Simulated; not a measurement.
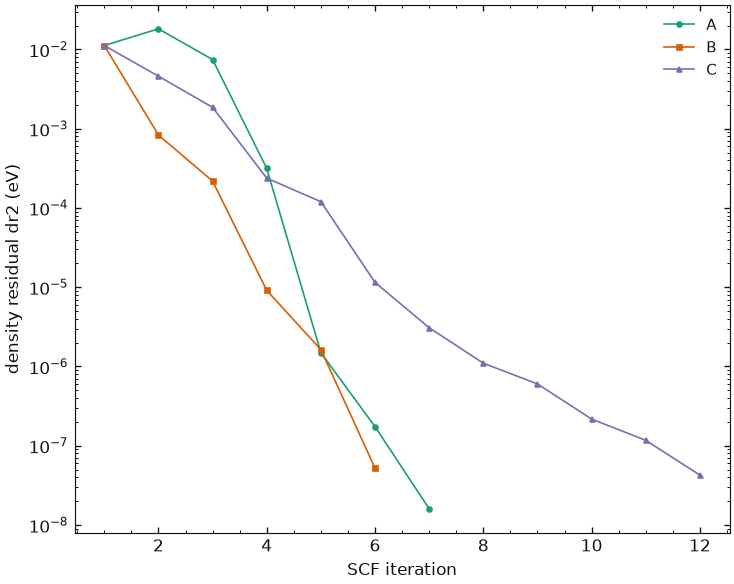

The same cell was run with different SCF settings; each curve is one run.
- system: InSb (Pmm2, 2 atoms in the cell)
- method: DFT, r2SCAN, PAW, plane waves, scalar-relativistic; cutoff 500 eV, 8×5×8 k-mesh, Fermi–Dirac smearing of 0.1 eV
All start from atomic densities corrected by a trained network.
Iteration limit: 70.

A: Anderson, beta 1.0, history 4, no preconditioner
B: Broyden, beta 0.7, preconditioner kerker_dos
C: Anderson, beta 0.2, history 2, no preconditioner

> How did each run end?

Run B converged in 6 iterations. Run A converged in 7 iterations. Run C converged in 12 iterations.

The converged runs agree in energy within 1 meV per atom.

Run times: 3 timed runs behind this (inputs of 2 atoms) took 5.2 to 7.8 s of wall time each, on 2 threads of Intel Xeon Platinum 8488C (Sapphire Rapids). The hosts were shared with other jobs. The program was a development build.
